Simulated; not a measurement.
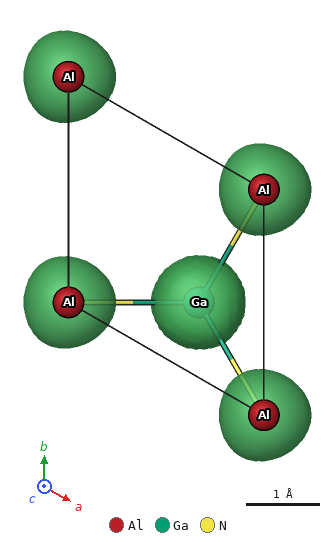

Figure 1: AlGaN₂. Isosurface of the valence pseudo-density at 1.5 e/Å³ (green), seen along the c axis. Sticks mark near contacts.

Space group P3m1; a cell that goes back to a database of computed crystals (as listed there, or changed since), not necessarily the ambient phase; not relaxed (largest force 0.7 eV/Å); computed pressure about 23 GPa in this cell.

All numbers below come from DFT PBE, scalar-relativistic, plane waves, PAW.

The density is the valence pseudo-density of a PAW calculation; it isn't the true density close to the nuclei.

**Which contacts does the surface bridge?**

At this value the density breaks into separate islands; it holds about 55 % of the electrons treated as valence (semicore included). It bridges none of the near contacts. It is pinched off along the shortest Al–N (1.81 Å), Ga–N (1.88 Å) and Al–N (1.87 Å) contacts. On the grid the lowest density along these lines, outside the cores, is 0.66 e/Å³ (Al–N, 1.81 Å), 0.84 e/Å³ (Ga–N, 1.88 Å) and 0.58 e/Å³ (Al–N, 1.87 Å).

Run time: the PBE single point behind this (4 atoms in its input) took 13 s on one thread of Arm Neoverse V1, with a peak memory of 0.38 GiB. Command: `dft run input.yaml --threads 1 --pin off --max-ram 2048MiB --backend cpu --events-out ev --progress --plain --runs-dir out`. The host was shared, and the program was a development build.
